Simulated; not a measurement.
Run report: GaN, single-point calculation

The run: single-point calculation of GaN (slab, 20 atoms in the cell). Method and program: DFT PBE, scalar-relativistic, plane waves, PAW, no spin polarisation.

The structure derives from an entry of the Crystallography Open Database. It belongs to a series of runs on one base structure; here: the substrate alone at its places in the stack. Figures and captions count atoms from 1; the log counts them from 0 in places.

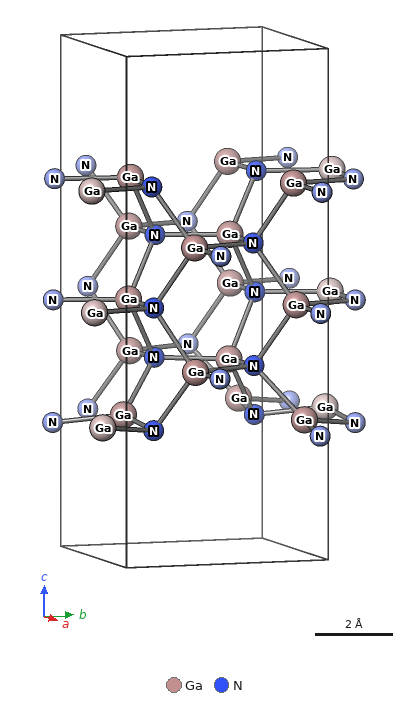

*The structure as given in the input (ball-and-stick view of the cell of the calculation, with the vacuum cut short, seen slightly off an axis; neighbours outside the cell are drawn fainter).*

Near neighbours in the crystal (not all of them lie inside the picture): Ga has 3 N at 1.85 to 1.99 Å; N has 3 Ga at 1.85 to 1.99 Å; Ga has 4 N at 1.94 to 2.01 Å; N has 4 Ga at 1.95 to 2.01 Å.

Input file
```yaml
crystal:
  lattice:
    - [5.2430304069, 0.0, 0.0]
    - [0.0, 5.5744824025, 0.0]
    - [0.0, 0.0, 28.2331657248]
  atoms:
    - { symbol: Ga, position: [0.9988403686, 0.8826829077, 0.2730597924] }
    - { symbol: Ga, position: [0.4988410373, 0.1484794249, 0.2730683793] }
    - { symbol: "N", position: [0.3475941212, 0.8468751602, 0.2651277817] }
    - { symbol: "N", position: [0.8475911417, 0.184289641, 0.2651312755] }
    - { symbol: Ga, position: [0.9737576081, 0.3510363194, 0.3206811565] }
    - { symbol: Ga, position: [0.4737495559, 0.6801257015, 0.3206757284] }
    - { symbol: "N", position: [0.3498837839, 0.3499367667, 0.3221182091] }
    - { symbol: "N", position: [0.8498852108, 0.6812248635, 0.3221111308] }
    - { symbol: Ga, position: [0.9756027283, 0.8496667645, 0.3799881475] }
    - { symbol: Ga, position: [0.4756057235, 0.1815009278, 0.3799995112] }
    - { symbol: "N", position: [0.3521789711, 0.8481867308, 0.3794282308] }
    - { symbol: "N", position: [0.8521762512, 0.1829750169, 0.3794338203] }
    - { symbol: Ga, position: [0.9740860768, 0.3463916619, 0.4366815411] }
    - { symbol: Ga, position: [0.4740823165, 0.6848132051, 0.4366767007] }
    - { symbol: "N", position: [0.3492128808, 0.353919475, 0.4362249614] }
    - { symbol: "N", position: [0.8492062977, 0.6772738758, 0.436220599] }
    - { symbol: Ga, position: [0.9688335709, 0.8382970484, 0.4932096705] }
    - { symbol: Ga, position: [0.4687943428, 0.1930135206, 0.4932320403] }
    - { symbol: "N", position: [0.3483961118, 0.8562798414, 0.492086827] }
    - { symbol: "N", position: [0.8484080579, 0.1749731269, 0.4920902247] }
basis:
  ecutwfc: 420
kpoints:
  mp_grid: { grid: [7, 6, 1] }
hamiltonian:
  xc: pbe
scf:
  occupations: { method: gaussian, width: 0.1 }
output:
  forces: true
  stress: true
  eigenvalues: true
efield:
  axis: 3
  dipole_correction: true
  ramp_width: 0.04
```

Hardware: 4 threads of AMD EPYC (Zen 3), 32 GiB of memory available, shared host.

Launched with:
```bash
dft run input.yaml --threads 4 --pin off --max-ram 10240MiB --backend cpu --events-out ev --progress --plain --runs-dir out
```

Log
```
Engine: dft, x86_64-unknown-linux-gnu
Pseudopotentials: kind: paw
Pseudopotential: Ga, paw, valence charge 13, recommended cutoff 420 eV (normal), Ga.paw
Pseudopotential: N, paw, valence charge 5, recommended cutoff 420 eV (normal), N.paw
Functional definition: PBE
  parameter kappa = 0.804
  parameter beta = 0.06672455060314922
  exchange = pbe_x(kappa = kappa, mu = beta*pi^2/3)
  correlation = pbe_c(beta = beta)
Crystal: 20 atoms, lattice volume = 825.176 Å³
Basis set: ecut = 420 eV, 16137 PW (Γ), exchange–correlation on 72×80×384 points (8 copies of the dense FFT grid, shifted against one another)
Bands: 110, of which v1, the nominal top of the filled ones, is band 90 counted from 1 (89 counted from 0)
Symmetry: 1 space group operations
Space group: P1 (ITA 1), of the structure as read, at distance tolerance 9.4e-5 Å
k-points: 22 of 42 (time reversal used)
Non-local potential: Ga, projectors of the file, l = 0: 2, l = 1: 2, l = 2: 3, l = 3: 1
Non-local potential: N, projectors of the file, l = 0: 2, l = 1: 2, l = 2: 1
PAW form: soft (Blöchl's): semilocal exchange-correlation on the pseudo side does not see the compensation charge
PAW one-centre angular grid: Ga, 590 points (default); XC on 64 Gauss nodes
PAW one-centre angular grid: N, 110 points (default); XC on 64 Gauss nodes
Initial density: superposition of atomic densities (neutral atoms: chi_scale 0, normalization atom), corrected by the library's trained network
Initial wavefunctions: pseudopotential atomic-orbital guess
Functional: x = pbe(κ = 0.804, μ = 0.2195149727645171), c = pbe(β = 0.06672455060314922)
SCF iter   1: F=—  HF=-41672.177886 eV  |F-HF|=—  |Δ(HF+E_count)|=         —  Δρ=1.51e-3  dr2=3.12e-2  ethr=1.77e-3  p=0.038 e·Å  D=8.29e-3 V/Å  ΔV_dip=-0.23 eV  dr2_dipole=1.58e-3  V_vac-E_F(+/−)=4.71/4.94 eV  ⟨swp⟩=6.9  Hψ=9868  notcnv=0  defer=130
efield: sawtooth ramp at fractional position 0.8592 (placed from the atoms, in the widest stretch of the axis that holds none; the zero of the levels goes with the place), width 0.0400; the density the first Hamiltonian is built on has a dipole p = 0.038 e·Å; the dipole correction subtracts the counter field D = 8.29e-3 V/Å, which shifts the + side's vacuum level by -0.23 eV against the − side's; the planar-averaged density in the ramp window peaks in size at 7.7e-7 e/Å³
preconditioner: auto → Resta (q_TF=auto, 2.117 Å⁻¹)  ε∞=2.3  [insulator: Δε(μ)=0.841 eV  Ē_g=15.231 eV  σ=0.100 eV  W_gap=1.00  n_scr=126 (ndim 8)  ℏωp=17.3 eV  f_vac=0.669  D(μ)=0.00/eV (n_scr^D=0)  ε∞_Penn≈2.3  vacuum switching on, ρ_ref=1.7e-2 e/Å³]
SCF iter   2: F=—  HF=-41672.184066 eV  |F-HF|=—  |Δ(HF+E_count)|=   6.18e-3  Δρ=1.01e-3  dr2=9.01e-3  ethr=1.73e-5  p=0.069 e·Å  D=1.51e-2 V/Å  ΔV_dip=-0.43 eV  dr2_dipole=6.02e-4  V_vac-E_F(+/−)=4.73/5.15 eV  ⟨swp⟩=2.0  Hψ=4762  notcnv=0  defer=172
SCF iter   3: F=—  HF=-41672.183796 eV  |F-HF|=—  |Δ(HF+E_count)|=   2.70e-4  Δρ=4.92e-4  dr2=1.86e-3  ethr=5.00e-6  p=0.057 e·Å  D=1.26e-2 V/Å  ΔV_dip=-0.35 eV  dr2_dipole=7.85e-5  V_vac-E_F(+/−)=4.74/5.10 eV  ⟨swp⟩=2.0  Hψ=3102  notcnv=0  defer=172
SCF iter   4: F=—  HF=-41672.184301 eV  |F-HF|=—  |Δ(HF+E_count)|=   5.06e-4  Δρ=2.34e-4  dr2=5.73e-4  ethr=1.04e-6  p=0.062 e·Å  D=1.36e-2 V/Å  ΔV_dip=-0.39 eV  dr2_dipole=1.11e-5  V_vac-E_F(+/−)=4.74/5.12 eV  ⟨swp⟩=3.0  Hψ=3788  notcnv=0  defer=172
SCF iter   5: F=—  HF=-41672.184383 eV  |F-HF|=—  |Δ(HF+E_count)|=   8.19e-5  Δρ=6.64e-5  dr2=4.03e-5  ethr=3.18e-7  p=0.062 e·Å  D=1.35e-2 V/Å  ΔV_dip=-0.38 eV  dr2_dipole=4.56e-8  V_vac-E_F(+/−)=4.75/5.13 eV  ⟨swp⟩=2.0  Hψ=3112  notcnv=0  defer=172
SCF iter   6: F=—  HF=-41672.184573 eV  |F-HF|=—  |Δ(HF+E_count)|=   1.90e-4  Δρ=3.07e-5  dr2=6.88e-6  ethr=2.24e-8  p=0.062 e·Å  D=1.36e-2 V/Å  ΔV_dip=-0.38 eV  dr2_dipole=8.58e-8  V_vac-E_F(+/−)=4.75/5.13 eV  ⟨swp⟩=2.8  Hψ=4085  notcnv=0  defer=192
SCF iter   7: F=—  HF=-41672.184577 eV  |F-HF|=—  |Δ(HF+E_count)|=   4.24e-6  Δρ=1.73e-5  dr2=3.11e-6  ethr=3.82e-9  p=0.062 e·Å  D=1.35e-2 V/Å  ΔV_dip=-0.38 eV  dr2_dipole=1.82e-10  V_vac-E_F(+/−)=4.75/5.13 eV  ⟨swp⟩=2.0  Hψ=3877  notcnv=0  defer=192
SCF iter   8: F=—  HF=-41672.184577 eV  |F-HF|=—  |Δ(HF+E_count)|=   2.97e-7  Δρ=4.08e-6  dr2=1.12e-7  ethr=1.73e-9  p=0.062 e·Å  D=1.35e-2 V/Å  ΔV_dip=-0.38 eV  dr2_dipole=5.52e-12  V_vac-E_F(+/−)=4.75/5.13 eV  ⟨swp⟩=2.0  Hψ=3071  notcnv=0  defer=192
SCF iter   9: F=-41672.184578 eV  HF=-41672.184578 eV  |F-HF|=3.99e-9  |Δ(HF+E_count)|=   2.22e-7  Δρ=1.94e-6  dr2=3.01e-8  ethr=5.56e-11  p=0.062 e·Å  D=1.35e-2 V/Å  ΔV_dip=-0.38 eV  dr2_dipole=2.09e-11  V_vac-E_F(+/−)=4.75/5.13 eV  ⟨swp⟩=20.6  Hψ=13708  notcnv=0
SCF 1 converged in 9 iterations: F = -41672.184578 eV  dr2 = 3.01e-8
  greatest PAW one-centre occupation: 0.996 electrons in one spin orbital (limit 2), on the Ga atom at site 0 (counted from 0), in its partial waves of l = 2
```

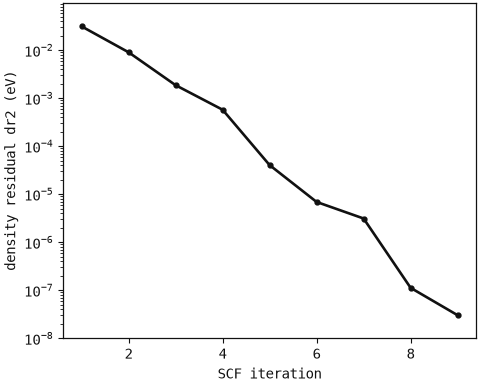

*Convergence of the self-consistent field: density residual dr2 against the SCF iteration.*

The residual falls at every step.

```
SCF converged after 9 iterations
Free energy (F): -41672.184578 eV
Harris-Foulkes:  -41672.184578 eV  (|F-HF|=3.99e-9)
Internal energy: -41672.184578 eV  (E = F + TS)
E sigma→0 (E₀):  -41672.184578 eV
Fermi energy:    -0.732811 eV
Dipole field:    D = 0.013489 V/Å  (p = 0.061515 e·Å, saw-weighted, corrected)
Work function:   Φ+ = 4.7529 eV   Φ− = 5.1338 eV
Levels:          The Fermi level and band energies are counted from a zero that moves with the ramp; work functions are not
--- Per-component energies (eV) ---
  E_band       = -2019.824995
  E_kinetic    = 2444.750431
  E_local      = -266789.092518  (includes V_loc(G=0)·N_el)
  E_nonlocal   = 4737.928680
  E_hartree    = 131637.945197
  E_xc         = -1278.554991
  E_vxc        = -1327.759457  (∫ρ·V_xc dr)
  E_paw        = -21195.120778  (= ΣΔE_a)
  E_vpaw       = -4361.464015  (= ΣTr[D̂ρ^β])
  E_aug_tail   = 0.000359  (compensation charges beyond the density's cutoff)
  E_efield     = 0.000415  (sawtooth field / dipole correction)
  E_vefield    = -0.072303  (∫n·V_field dr)
  E_ewald      = 108769.958627
  E_smearing   = -0.000000  (= −TS)
  E_closure    = 0.000000  (closes the sum)
  Σ components = -41672.184578   (vs F -41672.184578, Δ=0.00e0)
--- Forces (eV/Å), atoms counted from 1 ---
  atom   1  Ga     0.02185345     0.03560211     0.02602294
  atom   2  Ga     0.02185441    -0.03567279     0.02541778
  atom   3  N     -0.01219861     0.00525779    -0.05332398
  atom   4  N     -0.01220158    -0.00490910    -0.05302681
  atom   5  Ga    -0.03472590    -0.05517581     0.06385249
  atom   6  Ga    -0.03390777     0.05468460     0.06454364
  atom   7  N     -0.00062935     0.01620416     0.02342403
  atom   8  N     -0.00102353    -0.01619756     0.02349942
  atom   9  Ga     0.10998232     0.15106805     0.05757464
  atom  10  Ga     0.11002341    -0.15119669     0.05586026
  atom  11  N      0.00778900    -0.00284663    -0.31734383
  atom  12  N      0.00836582     0.00410180    -0.31756934
  atom  13  Ga    -0.22230163    -0.36514409     0.34662311
  atom  14  Ga    -0.22211811     0.36561414     0.34843393
  atom  15  N     -0.19541003     0.33813066     0.27656170
  atom  16  N     -0.19482358    -0.33657078     0.27591454
  atom  17  Ga     1.38854168     2.05263022    -1.06590306
  atom  18  Ga     1.39002211    -2.05588781    -1.06884582
  atom  19  N     -1.06393130     0.33586820     0.64344455
  atom  20  N     -1.06521048    -0.33556085     0.64479949
  max |Σ_I F_I| component: 4.97e-5 eV/Å
--- Stress (GPa, compression-positive) ---
       -0.895397      -0.000004       0.170452
       -0.000004      -0.421254      -0.001502
        0.170452      -0.001502      -0.165284
  P = ⅓ Tr σ = -0.4940 GPa (-4.940 kbar)
--- Band table (eV; the first three rows and the last of 22) ---
  k-point 0: bands = ["-16.9800", "-16.6353", "-16.4132", "-16.3440", "-16.2943", "-16.1915", "-16.1888", "-16.1203", "-15.7133", "-15.6659", "-15.0711", "-15.0553", "-15.0357", "-15.0146", "-15.0096", "-14.9981", "-14.9755", "-14.9411", "-14.9373", "-14.9338", "-14.9261", "-14.9127", "-14.9073", "-14.8907", "-14.8728", "-14.8388", "-14.8285", "-14.8155", "-14.7946", "-14.7603", "-14.7559", "-14.7500", "-14.7154", "-14.7119", "-14.6784", "-14.6715", "-14.6714", "-14.6541", "-14.6343", "-14.6232", "-14.6169", "-14.5762", "-14.5368", "-14.5280", "-14.5214", "-14.5046", "-14.4859", "-14.4393", "-14.4387", "-14.4140", "-14.3974", "-14.2917", "-13.3747", "-13.2078", "-13.1288", "-12.8655", "-12.7856", "-12.7483", "-12.6210", "-12.2944", "-8.0065", "-7.3817", "-7.2230", "-6.6660", "-6.4018", "-6.3754", "-6.3339", "-6.0583", "-5.8074", "-5.1947", "-4.9407", "-4.7310", "-4.5537", "-4.3943", "-4.1421", "-3.9343", "-3.6556", "-3.6092", "-3.4485", "-3.1875", "-3.0939", "-2.8455", "-2.4027", "-2.1312", "-2.1309", "-1.9942", "-1.5933", "-1.5703", "-1.2356", "-1.1699", "-0.3093", "0.9236", "1.1038", "2.1216", "2.8724", "3.6513", "3.7150", "4.1625", "4.2057", "4.3020", "4.4868", "4.5597", "4.9814", "5.0859", "5.1109", "5.4373", "5.7967", "5.8742", "6.1031", "6.2964"]
  k-point 1: bands = ["-16.9293", "-16.6177", "-16.4226", "-16.3585", "-16.2964", "-16.2165", "-16.1704", "-16.1186", "-15.7117", "-15.6620", "-15.0692", "-15.0547", "-15.0330", "-15.0156", "-15.0040", "-14.9922", "-14.9728", "-14.9430", "-14.9370", "-14.9321", "-14.9252", "-14.9125", "-14.9080", "-14.8854", "-14.8703", "-14.8400", "-14.8265", "-14.8054", "-14.7866", "-14.7663", "-14.7562", "-14.7492", "-14.7176", "-14.7006", "-14.6826", "-14.6755", "-14.6692", "-14.6434", "-14.6296", "-14.6251", "-14.6058", "-14.5769", "-14.5359", "-14.5275", "-14.5205", "-14.5061", "-14.4877", "-14.4388", "-14.4381", "-14.4152", "-14.3925", "-14.2643", "-13.5280", "-13.3422", "-13.1166", "-13.0881", "-12.7311", "-12.6417", "-12.5386", "-12.3095", "-7.9207", "-7.2696", "-7.1522", "-6.8578", "-6.6863", "-6.2745", "-6.1552", "-5.8627", "-5.4673", "-5.3945", "-5.0789", "-4.9950", "-4.5693", "-4.4702", "-4.0541", "-3.7807", "-3.6550", "-3.3956", "-3.2902", "-3.1868", "-2.9926", "-2.8526", "-2.5684", "-2.4100", "-2.0588", "-1.9215", "-1.8523", "-1.5564", "-1.2773", "-1.2030", "0.1025", "0.9892", "1.2468", "2.1831", "2.8852", "3.7532", "3.8657", "4.2173", "4.2429", "4.3654", "4.5143", "4.6298", "4.9058", "5.0117", "5.1359", "5.2374", "5.2796", "5.7642", "5.8302", "6.1816"]
  k-point 2: bands = ["-16.7987", "-16.5781", "-16.4747", "-16.3919", "-16.2965", "-16.2384", "-16.1591", "-16.1158", "-15.7084", "-15.6538", "-15.0666", "-15.0532", "-15.0279", "-15.0157", "-14.9944", "-14.9815", "-14.9663", "-14.9464", "-14.9392", "-14.9300", "-14.9236", "-14.9113", "-14.9094", "-14.8727", "-14.8652", "-14.8395", "-14.8276", "-14.7885", "-14.7774", "-14.7630", "-14.7550", "-14.7455", "-14.7227", "-14.6931", "-14.6806", "-14.6669", "-14.6428", "-14.6339", "-14.6176", "-14.6154", "-14.5911", "-14.5720", "-14.5341", "-14.5290", "-14.5176", "-14.5090", "-14.4901", "-14.4387", "-14.4355", "-14.4172", "-14.3847", "-14.1445", "-14.0083", "-13.5091", "-13.2724", "-12.9667", "-12.6761", "-12.6492", "-12.5287", "-12.3329", "-7.6772", "-7.1659", "-7.1368", "-7.0119", "-6.8473", "-6.0232", "-5.9418", "-5.7616", "-5.5256", "-5.3774", "-5.1621", "-4.8535", "-4.6581", "-4.3451", "-4.2901", "-3.9882", "-3.5478", "-3.4405", "-3.1865", "-3.1004", "-2.7920", "-2.7485", "-2.6036", "-2.3945", "-2.2919", "-1.9162", "-1.8232", "-1.6064", "-1.3869", "-1.2479", "0.5827", "1.0291", "1.6526", "2.2401", "3.0249", "3.8451", "4.1259", "4.1623", "4.3538", "4.4189", "4.5969", "4.6974", "4.7833", "4.8569", "4.9480", "5.1211", "5.2757", "5.5450", "5.6524", "5.9586"]
  k-point 21: bands = ["-16.6108", "-16.4908", "-16.4395", "-16.3791", "-16.2398", "-16.2096", "-16.1588", "-16.1406", "-15.6506", "-15.6355", "-15.0707", "-15.0693", "-15.0595", "-15.0516", "-15.0007", "-14.9954", "-14.9725", "-14.9676", "-14.9215", "-14.9180", "-14.8921", "-14.8801", "-14.8752", "-14.8666", "-14.8429", "-14.8364", "-14.8012", "-14.7881", "-14.7690", "-14.7627", "-14.7570", "-14.7413", "-14.7340", "-14.7119", "-14.6839", "-14.6753", "-14.6546", "-14.6487", "-14.6387", "-14.6239", "-14.5818", "-14.5682", "-14.5278", "-14.5249", "-14.5131", "-14.5103", "-14.4487", "-14.4357", "-14.4306", "-14.4202", "-14.3798", "-14.1158", "-13.9249", "-13.6070", "-13.2519", "-13.0835", "-13.0272", "-12.9109", "-12.8275", "-12.7307", "-7.5061", "-7.3089", "-7.1945", "-7.0734", "-6.9009", "-6.6706", "-6.0082", "-5.6795", "-5.5252", "-4.7286", "-4.6255", "-4.3563", "-4.2792", "-3.9355", "-3.6008", "-3.5432", "-3.2034", "-3.1597", "-3.0749", "-2.9986", "-2.8851", "-2.8295", "-2.5542", "-2.5207", "-2.3714", "-2.2860", "-1.8764", "-1.7997", "-1.4050", "-1.2864", "0.7751", "0.8345", "2.0834", "2.1330", "3.3714", "3.5892", "3.8505", "3.9101", "4.0205", "4.2972", "4.5198", "4.7208", "4.8461", "4.9787", "5.1456", "5.3964", "5.5921", "5.6449", "6.0286", "6.1620"]
```

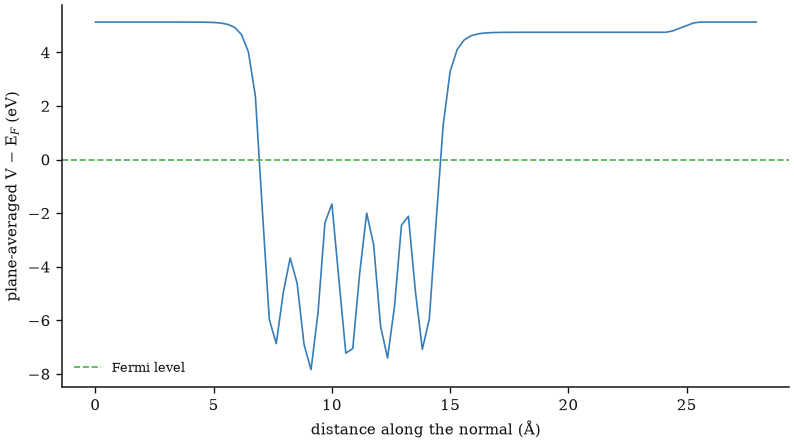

*Plane average of the electrostatic potential energy of an electron across the cell, from the Fermi level.*

The vacuum level lies 4.75 eV above the Fermi level on the upper side and 5.13 eV on the lower.

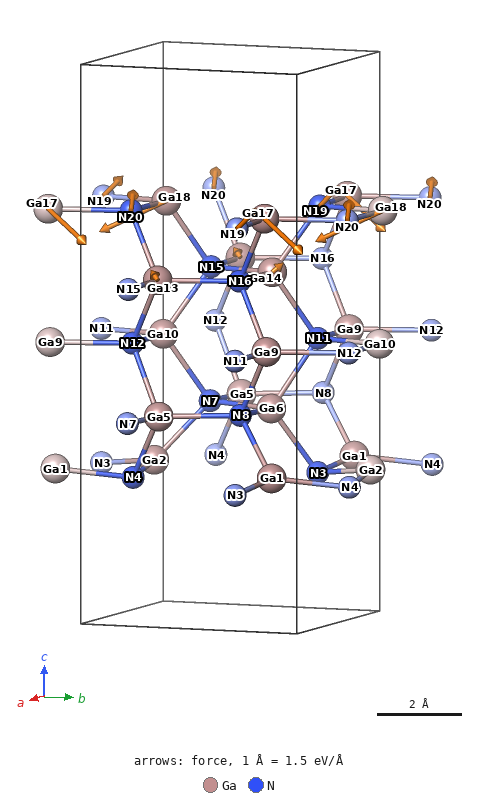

*Forces on the atoms as orange arrows (ball-and-stick view of the cell of the calculation, with the vacuum cut short, seen slightly off an axis; neighbours outside the cell are drawn fainter; atoms are numbered from 1 in the order of the input); the smallest are left out.*

The largest act on Ga17, Ga18 (2.70 eV/Å); N19, N20 (1.29 eV/Å). The geometry is not a stationary point of this energy.

Results in brief

- outcome: converged
- electrons treated: 180
- free energy: −41672.1846 eV
- vacuum level above the Fermi level, top face: 4.75 eV
- vacuum level above the Fermi level, bottom face: 5.13 eV
- Fermi energy: −0.733 eV
- gap on the k-point mesh: 0.86 eV
- vacuum level above the Fermi level (upper face): 4.75 eV
- largest force (length of the vector): 2.702 eV/Å
- wall time: 1.8 min (CPU time 7.1 min)
- peak memory: 2.8 GiB
